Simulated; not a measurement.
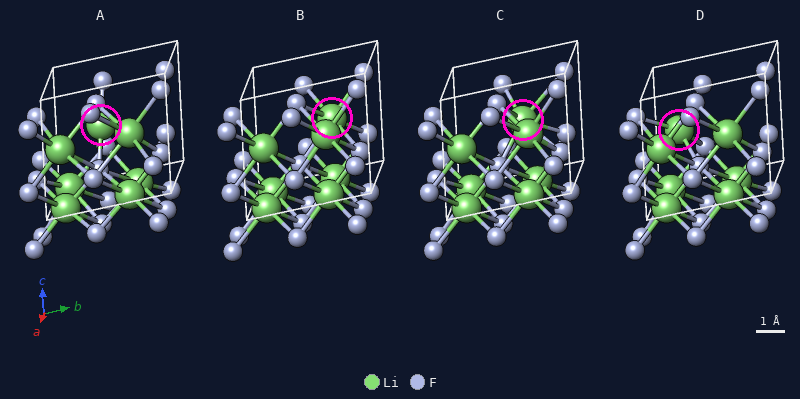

4 geometries from a converged minimum-energy path of a defect cell of composition Li₇F₈ (cell charge −1) with a Li vacancy (15 atoms in the cell), shuffled. A ball-and-stick model of the reduced simulation cell (origin moved), seen from a free direction. The moving atom is ringed, with any periodic copies. Lengths and directions refer to the drawn axes. Bonds to atoms that aren't drawn are left out.

Computed with DFT PBE, scalar-relativistic, plane waves, PAW. Set-up: plane-wave cutoff 420 eV; k-point mesh 4 × 4 × 4; Gaussian smearing 0.05 eV; 5 movable images; climbing image; force threshold 0.05 eV/Å; iteration limit 60.

Question: Which frame is the top of the path?

Answer: A. In order along the path, whose images run from 0 to 6: B (image 0, 0.00 eV), C (image 1, +0.10 eV), A (image 3, +0.61 eV), D (image 5, +0.10 eV). It is a vacancy jump: a nearby atom moves into the empty site and leaves its own site empty. A Li atom travels furthest, 2.88 Å from end to end, along −b, on a straight line. At the highest image its nearest neighbour (F) is 1.67 Å away, against 2.03 Å at the start, and the surrounding atoms stand up to 0.22 Å off the mean of their end positions.

Limits of the set-up: the periodic images lie only 5.8 Å apart, so the values are limited by the cell's size; the cell is charged, on a uniform background, and energies carry no finite-size correction.

The PBE path search behind this (15 atoms in its input) took 2 min of wall time on 4 threads (processor not recorded). The command was `dft run input.yaml --threads 4 --pin off --max-ram 9216MiB --backend cpu --events-out ev --progress --plain --runs-dir out`. The program was a development build.
